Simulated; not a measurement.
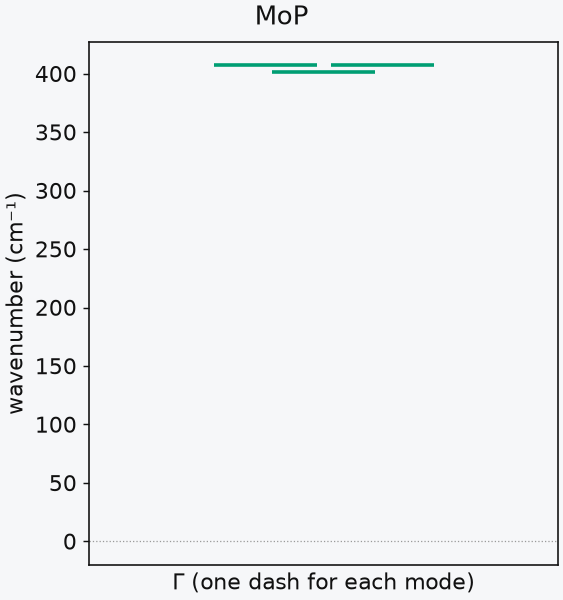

The picture above shows the zone-centre optical phonon frequencies (the three acoustic modes are left out) for MoP, space group P-6m2 (No. 187).

Structure:
```xyz
2
Lattice="3.2207 0.0000 0.0000 -1.6104 2.7892 0.0000 0.0000 0.0000 3.1821" Properties=species:S:1:pos:R:3 pbc="T T T"
Mo    0.0000    0.0000    0.0000
P     0.0000    1.8595    1.5910
```

Computed with an electronic-structure code: harmonic phonon frequencies at the zone centre with atoms at rest in the given cell, without the long-range term of polar modes, the three translations left out, imaginary frequencies are negative; plane waves with PAW datasets, Γ-centred k mesh. Level: PBE, no spin polarisation.

wave cutoff 420 eV; k mesh 18×18×14; occupations Fermi–Dirac; smearing width 0.15 eV; pressure 4 GPa; phonon method linear response.

Q: Is the structure dynamically stable by these modes?

A: No frequency is imaginary, so the structure is stable to these displacements (zone-boundary modes weren't tested here).

Q: Where does the highest mode lie?

A: The highest mode lies at 407.2 cm⁻¹.

Q: List the optical modes with their degeneracies.

A: 401.8, 407.2 (×2) cm⁻¹.

Limits of the calculation: metal sensitive to the k mesh.

Timing: the PBE phonon run behind this took 2.1 min of wall time on one thread of Arm Neoverse V1, with a peak memory of 1.1 GiB. The command was `dft run input.yaml --threads 1 --pin off --max-ram 3072MiB --backend cpu --events-out ev --progress --plain --runs-dir out`. The host was shared, and the program was a development build.
